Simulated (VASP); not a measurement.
**ZrO₂: one change and its effect**

System: ZrO₂ (Fm-3m, 3 atoms in the cell).
Method of run 1: Kohn-Sham DFT of a periodic cell, PBEsol, VASP PAW PBE potentials, recommended, no spin polarisation (VASP 6.6.1).

The structure derives from a Materials Project entry. 

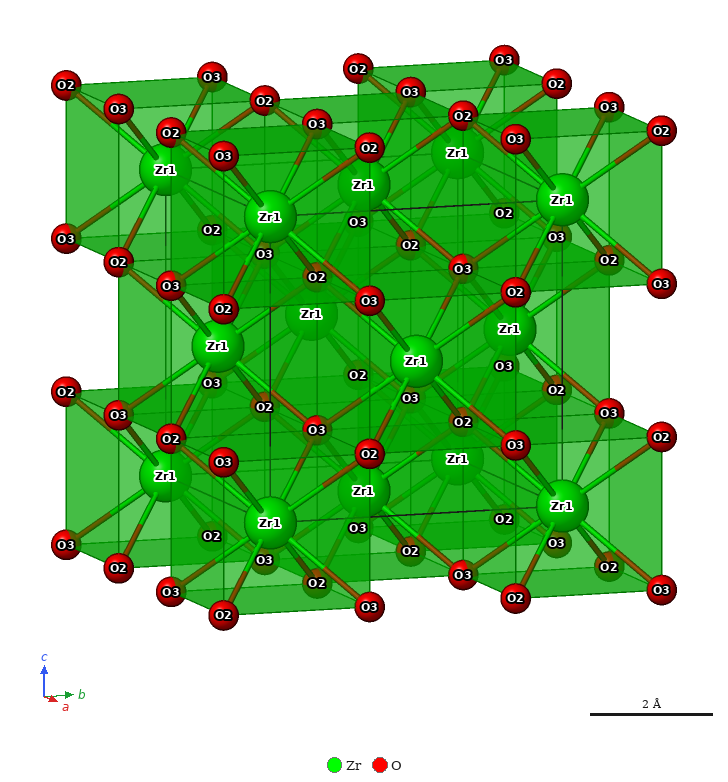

Fig. 1: The input geometry (polyhedral view of the cell 4 times as large as that of the calculation, set on its symmetry axes, seen slightly off an axis; polyhedra are completed across the faces of the cell; atoms are numbered from 1 in the order of the input).

INCAR, run 1:
```
PREC = Accurate
ENCUT = 600
EDIFF = 1E-7
ISMEAR = 0
SIGMA = 0.02
LREAL = F
LASPH = T
NELM = 80
ALGO = Normal
ISIF = 3
LWAVE = F
LCHARG = F
GGA = PS
IBRION = 2
NSW = 90
EDIFFG = -0.005
```

KPOINTS, run 1:
```
regular mesh
0
Gamma
  8 8 8
```

POSCAR, run 1:
```
ZrO2
1.0
    0.0000000000      2.5450727100      2.5450727100
    2.5450727100      0.0000000000      2.5450727100
    2.5450727100      2.5450727100      0.0000000000
Zr O
1 2
Direct
    0.0000000000      0.0000000000      0.0000000000
    0.2500000000      0.2500000000      0.2500000000
    0.7500000000      0.7500000000      0.7500000000
```

Launched with:
```bash
cat potpaw_PBE.64/Zr_sv/POTCAR potpaw_PBE.64/O/POTCAR > POTCAR
mpirun -np 1 vasp_std > vasp.out
```

Hardware: 1 thread of Intel Xeon (Granite Rapids), 64 GiB of memory available, shared host.

OSZICAR and lines of OUTCAR (run 1):
```
N       E                     dE             d eps       ncg     rms          rms(c)
DAV:   1     0.205789467781E+03    0.20579E+03   -0.16008E+04   928   0.173E+03
DAV:   2    -0.264567488332E+02   -0.23225E+03   -0.22800E+03  1184   0.403E+02
DAV:   3    -0.356033035428E+02   -0.91466E+01   -0.91364E+01  1464   0.811E+01
DAV:   4    -0.357803523790E+02   -0.17705E+00   -0.17703E+00  1248   0.914E+00
DAV:   5    -0.357828693121E+02   -0.25169E-02   -0.25169E-02  1280   0.866E-01    0.245E+01
DAV:   6    -0.300605120337E+02    0.57224E+01   -0.33035E+01  1032   0.447E+01    0.103E+01
DAV:   7    -0.299712829798E+02    0.89229E-01   -0.13415E+00  1296   0.959E+00    0.632E+00
[...]
DAV:   1    -0.299954302147E+02   -0.76333E-01   -0.21380E+00  1088   0.157E+01    0.297E+00
DAV:   2    -0.299412309378E+02    0.54199E-01   -0.19144E-01  1136   0.396E+00    0.115E+00
DAV:   3    -0.299296711280E+02    0.11560E-01   -0.45275E-02  1464   0.184E+00    0.217E-01
DAV:   4    -0.299299809266E+02   -0.30980E-03   -0.42205E-03  1440   0.496E-01    0.214E-01
DAV:   5    -0.299305079999E+02   -0.52707E-03   -0.41020E-04  1496   0.127E-01    0.113E-01
DAV:   6    -0.299308224177E+02   -0.31442E-03   -0.56674E-04  1520   0.150E-01    0.130E-02
DAV:   7    -0.299308225558E+02   -0.13809E-06   -0.13038E-05  1000   0.293E-02    0.849E-03
DAV:   8    -0.299308222336E+02    0.32217E-06   -0.22031E-06  1144   0.141E-02    0.126E-03
DAV:   9    -0.299308221547E+02    0.78890E-07   -0.76231E-08   696   0.218E-03
   3 F= -.29930822E+02 E0= -.29930822E+02  d E =-.534543E-02
[... from OUTCAR:]
  free energy    TOTEN  =       -29.93082215 eV
  energy without entropy =      -29.93082215  energy(sigma->0) =      -29.93082215
 E-fermi :   7.5049     XC(G=0): -12.1338     alpha+bet :-16.0262
  free  energy   TOTEN  =       -29.9308221547 eV
  energy  without entropy=      -29.9308221547  energy(sigma->0) =      -29.93082215
```

Run 2 used a changed input.

The two runs side by side:

| quantity | run 1 | run 2 |
| --- | --- | --- |
| outcome | converged | converged |
| free energy per atom (eV) | −9.9769 | −9.9764 |
| gap on the mesh (eV) | 3.32 | 3.32 |
| pressure (GPa) | −0.02 | −0.02 |
| largest force (eV/Å) | 0.000 | 0.000 |
| SCF iterations | 35 | 35 |
| irreducible k-points | 29 | 29 |

What was changed in the input?

The change (lines with − go, lines with + come):
```diff
-ENCUT = 600
+ENCUT = 580
```

The free energy of run 2 is 0.6 meV per atom higher, which measures how much it depends on this numerical setting. More plane waves can only lower the energy of a fixed Hamiltonian, so the higher cutoff gives the lower value. The number of SCF iterations is the same.

OSZICAR and lines of OUTCAR (run 2):
```
N       E                     dE             d eps       ncg     rms          rms(c)
DAV:   1     0.205333110996E+03    0.20533E+03   -0.15731E+04   928   0.168E+03
DAV:   2    -0.262073612434E+02   -0.23154E+03   -0.22735E+03  1192   0.397E+02
DAV:   3    -0.355708930651E+02   -0.93635E+01   -0.93558E+01  1416   0.812E+01
DAV:   4    -0.357780851102E+02   -0.20719E+00   -0.20713E+00  1280   0.992E+00
DAV:   5    -0.357819858515E+02   -0.39007E-02   -0.39007E-02  1248   0.977E-01    0.245E+01
DAV:   6    -0.300584762067E+02    0.57235E+01   -0.33000E+01  1032   0.447E+01    0.103E+01
DAV:   7    -0.299697330591E+02    0.88743E-01   -0.13427E+00  1296   0.959E+00    0.632E+00
[...]
DAV:   1    -0.299913210472E+02   -0.73527E-01   -0.20593E+00  1088   0.154E+01    0.292E+00
DAV:   2    -0.299390805543E+02    0.52240E-01   -0.18439E-01  1136   0.388E+00    0.113E+00
DAV:   3    -0.299279533292E+02    0.11127E-01   -0.43633E-02  1464   0.180E+00    0.213E-01
DAV:   4    -0.299282513736E+02   -0.29804E-03   -0.40598E-03  1440   0.486E-01    0.211E-01
DAV:   5    -0.299287591255E+02   -0.50775E-03   -0.39469E-04  1496   0.125E-01    0.111E-01
DAV:   6    -0.299290614101E+02   -0.30228E-03   -0.54593E-04  1520   0.147E-01    0.128E-02
DAV:   7    -0.299290615206E+02   -0.11047E-06   -0.12602E-05   984   0.287E-02    0.836E-03
DAV:   8    -0.299290611871E+02    0.33347E-06   -0.21269E-06  1152   0.139E-02    0.124E-03
DAV:   9    -0.299290611099E+02    0.77223E-07   -0.72221E-08   656   0.213E-03
   3 F= -.29929061E+02 E0= -.29929061E+02  d E =-.517059E-02
[... from OUTCAR:]
  free energy    TOTEN  =       -29.92906111 eV
  energy without entropy =      -29.92906111  energy(sigma->0) =      -29.92906111
 E-fermi :   7.5004     XC(G=0): -12.1327     alpha+bet :-16.0226
  free  energy   TOTEN  =       -29.9290611099 eV
  energy  without entropy=      -29.9290611099  energy(sigma->0) =      -29.92906111
```

Timing: of two timed runs behind this (PBEsol cell relaxation; inputs of 3 atoms), the shorter took 22 s of wall time and the longer 28 s, on one MPI rank of Intel Xeon 6975P-C (Granite Rapids). The machines were shared with other jobs.
